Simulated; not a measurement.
HfC₄₇ (charge −1): single-point calculation (part 3 of 3)

HfC₄₇ (defect cell, 48 atoms in the cell, total charge −1); DFT PBE, scalar-relativistic, plane waves, PAW, spin-polarised; cutoff 420 eV, 2×2×2 k-mesh, Gaussian smearing of 0.05 eV, collinear spins. The structure derives from an entry of the Crystallography Open Database.

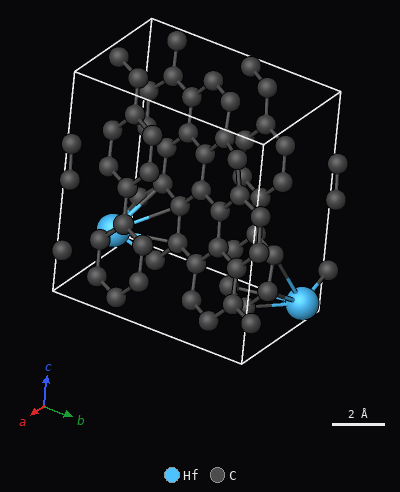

*The structure (ball-and-stick view of the cell of the calculation, seen slightly off an axis). An atom can appear more than once, as a periodic image.*

Output, continued
```
  k-point 2 ↑: bands = ["-53.5037", "-22.5562", "-22.4804", "-22.2063", "-11.5899", "-11.4174", "-10.9591", "-10.6939", "-10.5300", "-10.4792", "-9.8808", "-9.4519", "-8.6726", "-8.6481", "-8.5809", "-8.5648", "-8.0903", "-7.9505", "-7.8984", "-7.7061", "-7.6874", "-7.5498", "-6.8486", "-6.3882", "-6.3525", "-6.2242", "-5.8244", "-5.3707", "-5.2147", "-4.7907", "-4.5854", "-3.6794", "-3.5473", "-3.5307", "-3.4461", "-3.4271", "-3.4053", "-3.3784", "-3.3466", "-3.1186", "-3.1125", "-3.0738", "-3.0629", "-2.9512", "-2.9436", "-2.6108", "-2.5337", "-2.5221", "-2.3092", "-1.7222", "-1.4013", "-1.3956", "-0.7525", "-0.7363", "-0.6660", "-0.6150", "-0.2701", "-0.1231", "0.0826", "0.1094", "0.1193", "0.3798", "0.4990", "0.8589", "0.9180", "0.9397", "1.0292", "1.0372", "1.0954", "1.2128", "1.3434", "1.4263", "1.5057", "1.6397", "1.8841", "2.4622", "2.4972", "2.5263", "2.6540", "2.8120", "2.8402", "2.8793", "3.0045", "3.1154", "3.1523", "3.2320", "3.2917", "3.4237", "3.4627", "3.5555", "3.6312", "3.9877", "4.2944", "4.3118", "4.4876", "4.5550", "4.6437", "4.9373", "5.2376", "5.3394", "5.5264", "5.6667", "5.9958", "6.2173", "6.6517", "6.9404", "7.6364", "8.6567", "8.8838", "9.3534", "9.8036", "9.9202", "10.2273", "10.3473", "10.4606", "10.8611", "10.9881", "11.0438", "11.0818", "11.3542", "11.7318", "11.8601", "11.9555", "12.0316", "12.7880", "12.8691", "13.0154", "13.6835", "13.9492", "14.3558", "14.6531", "14.6920", "14.7550", "14.9820", "15.3487", "15.5368", "15.5827", "15.6062", "15.7812", "15.7872", "15.8096", "16.0738", "16.1033", "16.2393", "16.2797", "16.3641", "16.4629", "16.6120", "16.6568", "16.7181", "16.8810", "17.0133", "17.0712", "17.0992", "17.1962", "17.2299"]
  k-point 7 ↓: bands = ["-53.5037", "-22.5562", "-22.4804", "-22.2063", "-11.5670", "-11.4165", "-10.9730", "-10.7213", "-10.5145", "-10.5010", "-9.8682", "-9.4383", "-8.6770", "-8.6486", "-8.5944", "-8.5831", "-8.0767", "-7.9385", "-7.8888", "-7.6894", "-7.6800", "-7.5656", "-6.8585", "-6.3974", "-6.3021", "-6.2549", "-5.8213", "-5.3734", "-5.2231", "-4.7877", "-4.5897", "-3.6786", "-3.5471", "-3.5303", "-3.4464", "-3.4277", "-3.4058", "-3.3788", "-3.3493", "-3.1219", "-3.1155", "-3.0784", "-3.0693", "-2.9406", "-2.9358", "-2.6036", "-2.5338", "-2.5214", "-2.3100", "-1.7176", "-1.4065", "-1.4028", "-0.7521", "-0.7210", "-0.6728", "-0.6262", "-0.2447", "0.0608", "0.1161", "0.1425", "0.3739", "0.4075", "0.5056", "0.8475", "0.8977", "0.9310", "0.9809", "0.9891", "1.0126", "1.0272", "1.0505", "1.3322", "1.3853", "1.5123", "1.8778", "2.4607", "2.5232", "2.6998", "2.8014", "2.8206", "2.8376", "2.8776", "2.9833", "3.0765", "3.1015", "3.1446", "3.2272", "3.3132", "3.4430", "3.5260", "3.5523", "4.0116", "4.4971", "4.5901", "4.6558", "4.8031", "4.8488", "4.9397", "5.2342", "5.2886", "5.5342", "5.6778", "5.7628", "6.1250", "6.6649", "6.9581", "7.6913", "8.5561", "8.9011", "9.2781", "9.7874", "9.9963", "10.0979", "10.2366", "10.4551", "10.8803", "10.9291", "10.9987", "11.3452", "11.4573", "11.7569", "11.9253", "11.9881", "12.1363", "12.6703", "12.8447", "13.2126", "13.9916", "14.2153", "14.4244", "14.5204", "14.6399", "14.8319", "14.9451", "15.3613", "15.4804", "15.5044", "15.5288", "15.5840", "15.6381", "15.7325", "15.7735", "15.8920", "16.1112", "16.1387", "16.1807", "16.2567", "16.3557", "16.4028", "16.4857", "16.5914", "16.6647", "16.8520", "16.9112", "17.0075", "17.1235"]
--- Löwdin populations: 48 sites ---
  site symbol       q [e]    m [muB]
     0     Hf     25.0543     0.0000
     1      C      3.9799     0.0000
     2      C      3.9875     0.0000
     3      C      3.9829     0.0000
     4      C      3.9797     0.0000
     5      C      3.9853     0.0000
     6      C      3.9792     0.0000
     7      C      3.9827     0.0000
     8      C      3.9809     0.0000
     9      C      3.9997     0.0000
    10      C      3.9996     0.0000
    11      C      3.9842     0.0000
    12      C      3.9749     0.0000
    13      C      4.0401     0.0000
    14      C      3.9905     0.0000
    15      C      3.9750    -0.0000
    16      C      3.9751    -0.0000
    17      C      3.9759     0.0000
    18      C      3.9774     0.0000
    19      C      3.9800     0.0000
    20      C      4.0042    -0.0000
    21      C      3.9746    -0.0000
    22      C      3.9887     0.0000
    23      C      4.0047    -0.0000
    24      C      4.1968    -0.0001
    25      C      4.0168    -0.0000
    26      C      4.2141    -0.0000
    27      C      4.0060    -0.0000
    28      C      3.9986    -0.0001
    29      C      4.0140    -0.0001
    30      C      3.9999    -0.0001
    31      C      3.9976    -0.0001
    32      C      4.0067    -0.0000
    33      C      4.0544    -0.0000
    34      C      4.0031    -0.0001
    35      C      4.1992    -0.0001
    36      C      3.9929    -0.0000
    37      C      4.0109    -0.0000
    38      C      4.0128    -0.0000
    39      C      3.9803    -0.0000
    40      C      3.9836     0.0000
    41      C      3.9835     0.0000
    42      C      3.9930    -0.0000
    43      C      3.9858    -0.0000
    44      C      3.9985    -0.0000
    45      C      3.9925    -0.0000
    46      C      3.9789     0.0000
    47      C      4.0499     0.0000
  spilling = 0.007317 (of n_electrons = 215.000000)
--- Bader charges: 48 sites ---
  site symbol  charge [e]  shift [e]    m [muB]
     0     Hf      1.8768     0.0049     0.0000
     1      C     -0.0359     0.0027     0.0000
     2      C     -0.0423     0.0028     0.0000
     3      C     -0.0397     0.0041     0.0000
     4      C     -0.0306     0.0018     0.0000
     5      C     -0.0400     0.0027     0.0000
     6      C     -0.0347     0.0026     0.0000
     7      C     -0.0290     0.0014     0.0000
     8      C     -0.0313     0.0018     0.0000
     9      C     -0.0966     0.0054     0.0000
    10      C     -0.0986     0.0056     0.0000
    11      C     -0.0434     0.0044     0.0000
    12      C     -0.0045     0.0006     0.0000
    13      C     -0.1612     0.0023     0.0000
    14      C     -0.0311     0.0004     0.0000
    15      C     -0.0082     0.0001     0.0000
    16      C     -0.0094     0.0000     0.0000
    17      C     -0.0123     0.0001     0.0000
    18      C     -0.0146     0.0003     0.0000
    19      C     -0.0112     0.0003     0.0000
    20      C     -0.0747     0.0020     0.0000
    21      C     -0.0109     0.0002     0.0000
    22      C     -0.0283     0.0004     0.0000
    23      C     -0.0761     0.0020     0.0000
    24      C     -0.3898     0.0079    -0.0001
    25      C     -0.0445     0.0010     0.0000
    26      C     -0.3561     0.0093     0.0000
    27      C     -0.0301     0.0010     0.0000
    28      C     -0.0345     0.0002     0.0000
    29      C     -0.0413     0.0010    -0.0001
    30      C     -0.0296     0.0004    -0.0001
    31      C     -0.0345     0.0003    -0.0001
    32      C     -0.0299     0.0011     0.0000
    33      C     -0.0994     0.0006     0.0000
    34      C     -0.0315     0.0004    -0.0001
    35      C     -0.3915     0.0081    -0.0001
    36      C     -0.0260     0.0005     0.0000
    37      C     -0.0624     0.0004     0.0000
    38      C     -0.0683     0.0006     0.0000
    39      C     -0.0058     0.0011     0.0000
    40      C     -0.0069     0.0011     0.0000
    41      C     -0.0081     0.0011     0.0000
    42      C     -0.0142     0.0013     0.0000
    43      C     -0.0098     0.0011     0.0000
    44      C     -0.0296     0.0005     0.0000
    45      C     -0.0126     0.0013     0.0000
    46      C     -0.0026     0.0012     0.0000
    47      C     -0.1530     0.0011     0.0000
  estimated error of the sums over rays = 7.6e-4 e
```

Results in brief

```csv
quantity,value
outcome,converged
electrons treated,215
free energy,−27501.2846 eV
Fermi energy,8.252 eV
gap on the k-point mesh,none (metallic)
net moment of the cell,0.00 μB
integrated absolute moment,0.00 μB
largest force (length of the vector),0.608 eV/Å
hardware,"4 threads of Arm Neoverse N1, 98 GiB of memory available, shared host"
wall time,6.5 min (CPU time 26 min)
peak memory,2.1 GiB
```

The program warns: starting moments were lost or changed. The cell is charged and computed with a neutralising background, so its energy and pressure depend on the cell and aren't those of a real crystal. Spin–orbit coupling is left out, which matters for Hf.
